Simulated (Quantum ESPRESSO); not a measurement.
## Electronic-structure run, with input and output: TaS$_{2}$ (part 2 of 2)

Continued. System: TaS$_{2}$ (P-3m1, 3 atoms in the cell). Method: Kohn-Sham DFT of a periodic cell, RPBE, PseudoDojo 0.4.1 SR PBE standard, no spin polarisation (Quantum ESPRESSO 7.5); cutoff 789.13 eV, 9×9×5 k-mesh, fermi-dirac of 0.05 eV. The structure derives from an entry of the Crystallography Open Database.

Geometry of the input (Å; fractional positions):
```
3.3500  0.0000  0.0000
-1.6750  2.9012  0.0000
0.0000  0.0000  5.8600
Ta 0.0000  0.0000  0.0000
S  0.6667  0.3333  0.7500
S  0.3333  0.6667  0.2500
```

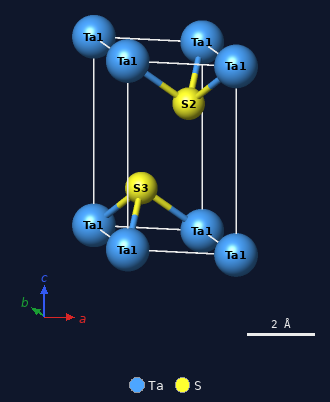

*The structure (ball-and-stick view of the cell of the calculation, seen slightly off an axis; atoms are numbered from 1 in the order of the input).*

**What the program printed, continued**
```
   -58.1677 -24.6106 -24.5768 -24.5768  -4.4425  -2.3810   3.7686   6.4510
     6.4510   9.3396   9.8811   9.8811  10.7866  10.7866  11.0524  14.8063
    14.8063  15.9345  16.4169

          k = 0.0000 0.0000 0.1143 (  2889 PWs)   bands (ev):

   -58.1677 -24.6106 -24.5768 -24.5768  -4.3662  -2.5375   4.1028   6.4608
     6.4608   8.5457   9.8337   9.8337  10.7770  10.7770  11.5204  14.9410
    14.9410  15.9473  16.9087

          k = 0.0000 0.0000 0.2287 (  2865 PWs)   bands (ev):

   -58.1677 -24.6107 -24.5768 -24.5768  -4.2148  -2.8096   4.8119   6.4768
     6.4768   7.4187   9.7594   9.7594  10.7610  10.7610  11.9269  15.1715
    15.1715  16.1294  17.7244

          k = 0.0000 0.1283 0.0000 (  2877 PWs)   bands (ev):

   -58.1662 -24.6127 -24.6036 -24.5850  -4.2516  -2.3909   3.9962   6.1583
     6.5499   8.6390   9.2470   9.4468  10.7854  11.4630  11.5092  14.4644
    14.7869  16.9003  17.1679

          k = 0.0000 0.1283 0.1143 (  2888 PWs)   bands (ev):

   -58.1662 -24.6127 -24.6036 -24.5850  -4.1778  -2.5301   4.2855   6.1394
     6.5414   8.4994   8.8917   9.2712  10.8325  11.4626  11.9564  14.6111
    14.7158  16.7598  17.6742

          k = 0.0000 0.1283 0.2287 (  2867 PWs)   bands (ev):

   -58.1662 -24.6127 -24.6037 -24.5850  -4.0257  -2.7852   4.9641   5.9251
     6.5602   8.0073   8.5208   9.1987  10.8764  11.4518  12.3909  14.6594
    14.9356  16.9189  18.1982

          k = 0.0000 0.2566 0.0000 (  2877 PWs)   bands (ev):

   -58.1623 -24.7022 -24.6055 -24.5861  -3.7347  -2.4125   4.6005   5.7364
     6.7275   6.8242   8.5988   9.1023  10.4144  12.1938  12.2071  14.8357
    15.0001  17.8169  18.3788

          k = 0.0000 0.2566 0.1143 (  2875 PWs)   bands (ev):

   -58.1623 -24.7022 -24.6055 -24.5861  -3.6814  -2.4895   4.6232   5.8751
     6.6829   6.6880   8.6788   9.1040  10.2969  12.2522  12.6852  14.5664
    14.7547  17.4029  17.9900

          k = 0.0000 0.2566 0.2287 (  2857 PWs)   bands (ev):

   -58.1623 -24.7022 -24.6055 -24.5862  -3.5340  -2.6982   4.9326   5.7684
     6.6929   6.8075   8.5483   8.6470  10.4201  12.2929  13.0565  14.2742
    14.8097  17.4270  17.8442

          k = 0.0000 0.3849 0.0000 (  2869 PWs)   bands (ev):

   -58.1580 -24.8021 -24.6287 -24.5661  -3.0982  -2.3851   4.7602   5.5929
     5.9302   6.7325   8.1226   8.3847  10.1045  12.7294  12.9882  15.4990
    15.7525  17.2577  17.6341

          k = 0.0000 0.3849 0.1143 (  2862 PWs)   bands (ev):

   -58.1580 -24.8021 -24.6287 -24.5661  -3.1246  -2.3373   4.5296   5.3269
     6.3009   6.6687   8.5087   8.6082   9.8622  12.7550  13.3632  15.1212
    15.1839  16.6175  16.9845

          k = 0.0000 0.3849 0.2287 (  2861 PWs)   bands (ev):

   -58.1580 -24.8021 -24.6286 -24.5661  -3.0477  -2.4308   4.5020   5.2471
     6.5984   6.6339   8.5096   8.5643   9.8183  12.8207  13.3217  15.0147
    15.0918  16.5651  16.7010

          k = 0.0000 0.5132 0.0000 (  2866 PWs)   bands (ev):

   -58.1551 -24.8662 -24.6437 -24.5529  -2.7875  -2.1567   3.8788   5.8753
     6.3305   6.6252   7.3246   8.4148   9.9526  13.1486  13.6737  15.4009
    15.8654  16.5472  17.9328

          k = 0.0000 0.5132 0.1143 (  2868 PWs)   bands (ev):

   -58.1551 -24.8662 -24.6437 -24.5530  -2.8540  -2.0597   3.8075   5.4411
     6.5217   6.5683   7.9080   8.5308   9.8036  13.1411  13.6947  15.3692
    15.5700  16.2195  17.0475

          k = 0.0000 0.5132 0.2287 (  2858 PWs)   bands (ev):

   -58.1551 -24.8662 -24.6437 -24.5530  -2.8805  -2.0172   3.7669   5.3159
     6.5058   6.5073   8.4116   8.6620   9.5582  13.1528  13.6342  15.2541
    15.4675  16.1490  16.6069

          k = 0.1111 0.1925 0.0000 (  2861 PWs)   bands (ev):

   -58.1635 -24.6720 -24.6030 -24.5910  -3.8957  -2.4078   4.4259   5.8280
     6.6065   7.5710   8.3178   9.3407  10.8816  11.6073  12.2504  14.5321
    14.8632  18.1452  18.1504

          k = 0.1111 0.1925 0.1143 (  2879 PWs)   bands (ev):

   -58.1635 -24.6720 -24.6030 -24.5910  -3.8232  -2.5255   4.6410   5.8036
     6.5893   7.5543   8.2988   8.9934  11.0266  11.5479  12.5142  14.5115
    14.7986  18.0522  18.3422

          k = 0.1111 0.1925 0.2287 (  2873 PWs)   bands (ev):

   -58.1635 -24.6720 -24.6030 -24.5911  -3.6725  -2.7466   5.1261   5.6319
     6.5689   7.5969   8.1927   8.5015  11.1856  11.5122  12.9417  14.4280
    14.6665  18.1207  18.4210

          k = 0.1111 0.3208 0.0000 (  2871 PWs)   bands (ev):

   -58.1594 -24.7592 -24.6320 -24.5725  -3.2960  -2.4214   5.0892   5.5962
     5.8825   6.8455   7.7320   8.6996  10.7473  12.0612  13.0486  14.5027
    15.9720  18.0969  18.6716

          k = 0.1111 0.3208 0.1143 (  2866 PWs)   bands (ev):

   -58.1594 -24.7591 -24.6320 -24.5725  -3.2630  -2.4580   4.8525   5.6934
     6.0283   6.7984   7.8346   8.8353  10.5692  12.2016  13.2696  14.3134
    15.4669  17.5085  18.1844

          k = 0.1111 0.3208 0.2287 (  2865 PWs)   bands (ev):

   -58.1594 -24.7591 -24.6320 -24.5726  -3.1332  -2.6169   4.8572   5.5328
     6.3808   6.8581   7.8225   8.5789  10.6861  12.0848  13.4206  14.3638
    15.0310  17.5135  18.0472

          k = 0.1111 0.4491 0.0000 (  2869 PWs)   bands (ev):

   -58.1558 -24.8341 -24.6580 -24.5560  -2.7792  -2.3117   4.4119   5.5907
     6.2289   6.5787   7.5680   7.8283  10.7014  12.6499  13.5606  14.8825
    16.0965  17.5951  17.7317

          k = 0.1111 0.4491 0.1143 (  2860 PWs)   bands (ev):

   -58.1558 -24.8341 -24.6580 -24.5561  -2.8446  -2.2218   4.3049   5.2422
     6.4626   6.6293   7.6810   8.2078  10.4459  12.7921  13.5850  14.6796
    15.7394  17.0732  17.4259

          k = 0.1111 0.4491 0.2287 (  2862 PWs)   bands (ev):

   -58.1558 -24.8341 -24.6580 -24.5561  -2.8320  -2.2329   4.2593   5.1472
     6.4759   6.7737   7.7645   8.3212  10.3135  12.6814  13.5045  14.7097
    15.8510  16.7590  17.1435

          k = 0.1111 0.5774 0.0000 (  2856 PWs)   bands (ev):

   -58.1543 -24.8634 -24.6682 -24.5495  -2.6773  -2.1170   3.9059   5.7435
     6.3307   6.7234   7.4309   7.5104  10.6831  13.1060  13.5284  15.2816
    15.4245  17.2320  17.8906

          k = 0.1111 0.5774 0.1143 (  2865 PWs)   bands (ev):

   -58.1543 -24.8634 -24.6682 -24.5495  -2.7112  -2.0720   3.8914   5.5574
     6.3868   6.6583   7.6210   7.6922  10.5490  13.0845  13.5231  15.0987
    15.5472  17.0880  17.8031

          k = 0.1111 0.5774 0.2287 (  2865 PWs)   bands (ev):

   -58.1543 -24.8634 -24.6682 -24.5496  -2.7580  -2.0068   3.8551   5.4050
     6.3832   6.5338   7.7886   8.1697  10.2560  13.0740  13.5078  14.8750
    15.8277  16.6994  17.5108

          k = 0.2222 0.3849 0.0000 (  2876 PWs)   bands (ev):

   -58.1560 -24.8066 -24.6788 -24.5573  -2.7321  -2.4179   5.0035   5.4612
     5.9032   6.6358   6.8891   8.1823  11.2924  12.2379  13.5383  14.3024
    16.6168  17.2729  18.8965

          k = 0.2222 0.3849 0.1143 (  2865 PWs)   bands (ev):

   -58.1560 -24.8066 -24.6788 -24.5573  -2.7032  -2.4469   4.9538   5.2103
     6.2583   6.6729   6.9198   8.1592  11.2827  12.0653  13.5195  14.3799
    16.2787  17.9443  18.1077

          k = 0.2222 0.3849 0.2287 (  2864 PWs)   bands (ev):

   -58.1560 -24.8066 -24.6788 -24.5573  -2.6306  -2.5195   4.8808   4.9992
     6.6512   6.7612   6.9445   8.1004  11.3678  11.6935  13.4704  14.5127
    15.9842  17.8146  18.7446

          k = 0.2222 0.5132 0.0000 (  2865 PWs)   bands (ev):

   -58.1538 -24.8288 -24.7178 -24.5474  -2.4695  -2.2434   4.4601   5.3722
     6.1079   6.6523   6.8152   7.6572  11.5659  12.7217  13.2564  14.6334
    15.7279  16.9582  18.7354

          k = 0.2222 0.5132 0.1143 (  2862 PWs)   bands (ev):

   -58.1538 -24.8288 -24.7178 -24.5474  -2.5204  -2.1865   4.4490   5.2414
     6.1487   6.7237   6.9026   7.7154  11.3304  12.7042  13.2422  14.6301
    15.8065  17.5609  18.4744

          k = 0.2222 0.5132 0.2287 (  2869 PWs)   bands (ev):

   -58.1538 -24.8287 -24.7178 -24.5474  -2.5432  -2.1622   4.4510   5.1624
     6.1887   6.7352   7.0222   7.7608  11.1332  12.4191  13.2267  14.7790
    16.2801  17.8160  18.1620

          k = 0.3333 0.5774 0.0000 (  2832 PWs)   bands (ev):

   -58.1531 -24.7841 -24.7841 -24.5439  -2.2781  -2.2781   4.9293   5.2233
     5.2233   6.8979   6.8979   7.5059  11.9357  12.8734  12.8734  14.9704
    14.9704  16.6191  20.2239

          k = 0.3333 0.5774 0.1143 (  2844 PWs)   bands (ev):

   -58.1531 -24.7841 -24.7841 -24.5440  -2.2801  -2.2801   5.0218   5.1936
     5.1936   6.9850   6.9850   7.3211  11.9656  12.6224  12.6224  15.2802
    15.2802  17.0163  19.8070

          k = 0.3333 0.5774 0.2287 (  2859 PWs)   bands (ev):

   -58.1531 -24.7841 -24.7841 -24.5440  -2.2833  -2.2833   5.1499   5.1499
     5.2033   6.9995   7.1267   7.1267  12.0085  12.2852  12.2852  15.7489
    15.7489  18.0089  19.2788

          k = 0.0000 0.1283-0.1143 (  2888 PWs)   bands (ev):

   -58.1662 -24.6127 -24.6036 -24.5850  -4.1745  -2.5370   4.3113   6.1004
     6.5745   8.6475   8.8026   9.1597  10.8866  11.4545  11.8356  14.3979
    15.0544  16.9090  17.5555

          k = 0.0000 0.1283-0.2287 (  2867 PWs)   bands (ev):

   -58.1662 -24.6127 -24.6037 -24.5850  -4.0229  -2.7901   4.9948   5.8923
     6.5811   7.9774   8.5880   9.1307  10.8859  11.4475  12.3361  14.5038
    15.1535  16.9987  18.1463

          k = 0.0000 0.2566-0.1143 (  2875 PWs)   bands (ev):

   -58.1623 -24.7022 -24.6055 -24.5861  -3.6482  -2.5468   4.9094   5.5858
     6.7593   6.9415   8.5168   8.6320  10.5407  12.2007  12.2207  14.7729
    15.2224  18.1480  18.5302

          k = 0.0000 0.2566-0.2287 (  2857 PWs)   bands (ev):

   -58.1623 -24.7022 -24.6055 -24.5862  -3.5028  -2.7436   5.1848   5.5518
     6.7364   6.9376   8.3020   8.5480  10.5043  12.2691  12.6721  14.4793
    15.1026  17.9052  18.3369

          k = 0.0000 0.3849-0.1143 (  2862 PWs)   bands (ev):

   -58.1580 -24.8021 -24.6287 -24.5661  -2.9831  -2.5295   4.8556   5.5888
     6.1302   6.7345   7.7503   8.3667  10.1703  12.7696  12.7735  15.5271
    16.1228  17.1828  18.0068

          k = 0.0000 0.3849-0.2287 (  2861 PWs)   bands (ev):

   -58.1580 -24.8021 -24.6286 -24.5661  -2.9328  -2.5769   4.6815   5.3546
     6.5999   6.6711   7.9180   8.4790  10.0306  12.8261  12.9370  15.2158
    15.6873  16.8335  17.3059

          k = 0.0000 0.5132-0.1143 (  2868 PWs)   bands (ev):

   -58.1551 -24.8662 -24.6437 -24.5530  -2.7760  -2.1714   3.8965   5.8238
     6.3678   6.5905   7.3591   8.4785   9.9273  13.1640  13.5746  15.4535
    15.6806  16.8495  17.7618

          k = 0.0000 0.5132-0.2287 (  2858 PWs)   bands (ev):

   -58.1551 -24.8662 -24.6437 -24.5530  -2.8396  -2.0793   3.8232   5.4811
     6.4273   6.5180   8.0499   8.6301   9.7093  13.1685  13.5616  15.3116
    15.4991  16.4491  17.2270

          k =-0.1111 0.3208-0.1143 (  2866 PWs)   bands (ev):

   -58.1594 -24.7591 -24.6320 -24.5725  -3.2092  -2.5351   5.2217   5.4839
     6.0158   6.9490   7.6621   8.4271  10.9635  11.7824  13.1165  14.6345
    15.7935  18.4409  18.6086

          k =-0.1111 0.3208-0.2287 (  2865 PWs)   bands (ev):

   -58.1594 -24.7591 -24.6320 -24.5726  -3.0755  -2.6888   5.0077   5.5187
     6.3306   6.9726   7.7125   8.3259  10.9084  11.8433  13.2913  14.5450
    15.2409  18.0590  18.3110

          k =-0.1111 0.4491-0.1143 (  2860 PWs)   bands (ev):

   -58.1558 -24.8341 -24.6580 -24.5561  -2.6993  -2.4051   4.4368   5.6107
     6.3540   6.5659   7.5158   7.7154  10.7649  12.4475  13.5154  14.9509
    16.6341  17.0786  17.8351

          k =-0.1111 0.4491-0.2287 (  2862 PWs)   bands (ev):

   -58.1558 -24.8341 -24.6580 -24.5561  -2.7514  -2.3371   4.3396   5.3053
     6.4832   6.7406   7.6935   7.9340  10.5497  12.4722  13.4965  14.7943
    16.3710  16.9804  17.3140

          k =-0.2222 0.5132-0.1143 (  2862 PWs)   bands (ev):

   -58.1538 -24.8288 -24.7178 -24.5474  -2.4665  -2.2487   4.4713   5.3484
     6.0998   6.7145   6.8807   7.6000  11.5442  12.4074  13.2848  14.6948
    16.1811  17.0676  18.4563

          k =-0.2222 0.5132-0.2287 (  2869 PWs)   bands (ev):

   -58.1538 -24.8287 -24.7178 -24.5474  -2.5177  -2.1929   4.4602   5.2279
     6.1802   6.6644   7.0674   7.6753  11.2576  12.2723  13.2500  14.7743
    16.6920  17.2988  18.1230

     the Fermi energy is    10.7451 ev

!    total energy              =    -174.65180372 Ry
     estimated scf accuracy    <          4.7E-11 Ry
     smearing contrib. (-TS)   =      -0.00108412 Ry
     internal energy E=F+TS    =    -174.65071960 Ry

     The total energy is F=E-TS. E is the sum of the following terms:
     one-electron contribution =     -61.85539744 Ry
     hartree contribution      =      40.45480612 Ry
     xc contribution           =     -42.54574206 Ry
     ewald contribution        =    -110.70438622 Ry

     convergence has been achieved in  10 iterations

     Forces acting on atoms (cartesian axes, Ry/au):

     atom    1 type  1   force =     0.00000000   -0.00000000    0.00000000
     atom    2 type  2   force =    -0.00000000   -0.00000000   -0.04894556
     atom    3 type  2   force =    -0.00000000   -0.00000000    0.04894556

     Total force =     0.069219     Total SCF correction =     0.000011

     Computing stress (Cartesian axis) and pressure

          total   stress  (Ry/bohr**3)                   (kbar)     P=      114.52
   0.00066684  -0.00000000  -0.00000000           98.10       -0.00       -0.00
  -0.00000000   0.00066684  -0.00000000           -0.00       98.10       -0.00
  -0.00000000  -0.00000000   0.00100169           -0.00       -0.00      147.35

=------------------------------------------------------------------------------=
   JOB DONE.
=------------------------------------------------------------------------------=
```

**Results in brief**

```csv
quantity,value
outcome,converged
space group (tolerance 0.01 Å),P-3m1 (164)
electrons treated,25
free energy,−2376.2588 eV
Fermi energy,10.745 eV
gap on the k-point mesh,none (metallic)
pressure,11.45 GPa
largest force (length of the vector),1.258 eV/Å
hardware,"1 thread of Arm Neoverse V2, 24 GiB of memory available, shared host"
wall time,63 s
peak memory,0.1 GiB
```

**Remarks**

Also noted for this run: potentials made for another functional. Points of doubt noted for this run: potentials made for another functional. Spin–orbit coupling is left out, which matters for Ta. The cell holds an odd number of electrons but the run has no spin polarisation. The cell is under a pressure of 11.5 GPa at this level, so it is not at its volume of zero pressure.
